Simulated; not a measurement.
```yaml
crystal:
  lattice:
    - [4.52053, 0.00000, 0.00000]
    - [0.00000, 4.52053, 0.00000]
    - [0.00000, 0.00000, 4.52053]
  atoms:
    - { symbol: Cs, position: [0.00000, 0.00000, 0.00000] }
    - { symbol: Ca, position: [0.50000, 0.50000, 0.50000] }
    - { symbol: F, position: [0.00000, 0.50000, 0.50000] }
    - { symbol: F, position: [0.50000, 0.00000, 0.50000] }
    - { symbol: F, position: [0.50000, 0.50000, 0.00000] }
```

Space group Pm-3m; the calculation finds a residual pressure of about 2 GPa at this fixed cell. The cell comes from a database of computed structures, not from a measurement.

Theory: DFT PBE, scalar-relativistic, plane waves, PAW.

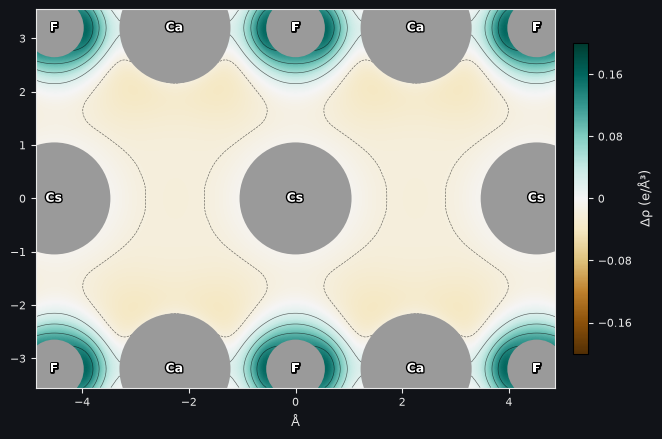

CsCaF₃. Density of the crystal less the sum of free-atom densities: a map on the (101̄) plane of the conventional cell, with grey discs over the atomic cores. Cores are masked to 1.0 Å (Cs), 1.0 Å (Ca) and 0.6 Å (F).

Core electrons are frozen (PAW), so the fields are smoothed inside the atomic spheres.

**Where does charge go when the atoms form this crystal?**

Ca–F (2.26 Å): Δρ is +0.03 e/Å³ at the midpoint (close to a masked core, so read it with care). Cs–F (3.20 Å): Δρ is −0.013 e/Å³ at the midpoint, so little or no bond charge builds up halfway. Over the whole cell, outside the masked cores, the largest gain lies at the edge of the masked core of F, and the largest loss, 0.04 e/Å³, lies 1.3 Å from a calcium nucleus and 1.8 Å from a fluorine one. In all about 0.22 e an atom is rearranged against the free atoms. Bader charges: Cs +0.89, Ca +1.64 and F −0.84 e.

**Does the calculation give a gap?**

It is gapped, with a Kohn–Sham gap of 7.2 eV on the k-point mesh.

Run time: 25 s on 1 thread of Arm Neoverse V1, on a shared host, peak memory 0.36 GiB.
